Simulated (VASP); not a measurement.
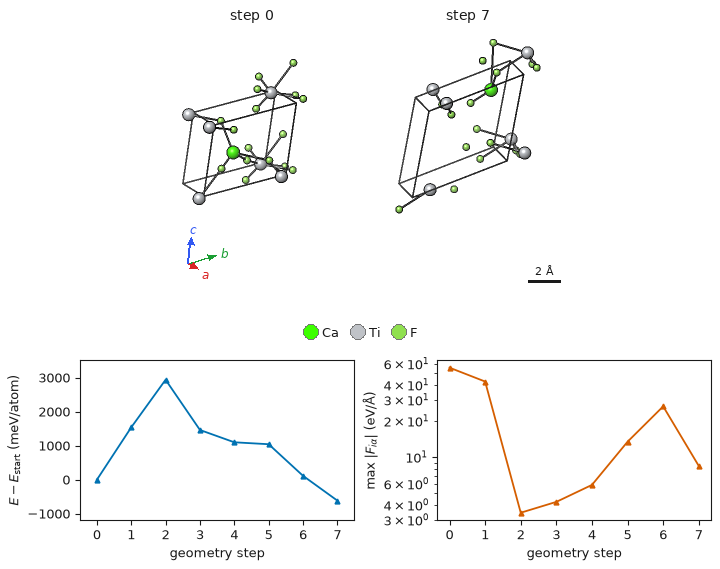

First and last geometry of a relaxation of solid CaTiF6 (set up in P1), with the history of the run. Style: ball-and-stick. Shown: the cell of the calculation, reduced to other axes, slightly off an axis. Lengths and directions refer to the drawn axes.

The run lets cell and atoms move.

The calculation used Kohn-Sham DFT of a periodic cell, PBE, VASP PAW PBE potentials, recommended, release 54 (VASP).

Input
```
PREC = Accurate
ENCUT = 600
EDIFF = 1E-7
ISMEAR = -1
SIGMA = 0.05
LREAL = False
LASPH = True
NELM = 100
ALGO = Normal
ISIF = 3
LWAVE = False
LCHARG = False
GGA = PE
IBRION = 2
NSW = 60
EDIFFG = -0.01
```

Run as
```bash
cat potpaw_PBE.54/Ca_sv/POTCAR potpaw_PBE.54/Ti_sv/POTCAR potpaw_PBE.54/F/POTCAR > POTCAR
mpirun -np 1 vasp_std > vasp.out
```

### What do the curves and the structures tell?

The run was cut off at its time limit before the relaxation converged, so the last structure is only a point on the way. The Ca atom moves most relative to the cell: 4.16 Å along [−3 3 2]. By element the largest moves are Ca 4.16 Å, F 4.09 Å, Ti 1.75 Å. The drawn cell changes as follows: a 5.771 → 6.554 Å (+13.6 %), b 5.771 → 6.703 Å (+16.1 %), c 5.771 → 6.849 Å (+18.7 %), α 60.0° → 55.4°, β 60.0° → 61.6°, γ 60.0° → 71.0°; the volume changes by +59.8 %. Among the contacts that change: Ca–F 1.333 → 10.029 Å, Ca–F 6.891 → 2.403 Å, F–Ti 1.455 → 4.841 Å, F–Ti 1.552 → 3.915 Å. New near contacts form, among them: Ca–F (3.16 → 1.79 Å), Ca–F (6.89 → 2.40 Å). Near contacts open, among them: Ca–F (1.33 → 10.03 Å), Ca–F (1.87 → 3.99 Å), Ca–F (2.27 → 3.27 Å), F–Ti (1.45 → 4.84 Å). Bond angles that change, for instance: F–Ti–F 61.5° → 109.4°, F–Ti–F 60.4° → 108.3°, F–Ti–F 71.5° → 67.0°. The space group stays P1 (No. 1). After 7 geometry steps the energy has fallen by 614 meV per atom. The largest force component goes from 56 to 8.4 eV/Å. Pressure: 60.77 GPa at the start and 0.07 GPa at the end. At step 2 the optimiser overshot: the energy rose above the start, and later steps came back. The volume changes by over a tenth within one run on a fixed set of plane waves, so the end point should be relaxed again from the new cell. It ran on 1 thread of Intel(R) Xeon(R) Platinum 8175M CPU @ 2.50GHz (Skylake/Cascade Lake) (shared host).

Limits of the set-up: without a dispersion correction the spacing of layers or molecules that only dispersion holds together is unreliable.

Time and hardware: the PBE cell relaxation behind this (8 atoms in its input) was stopped at its time limit after 2.4 h of wall time on one MPI rank of Intel Xeon Platinum 8175M (Skylake/Cascade Lake). The machine was shared with other jobs, which can slow a run.
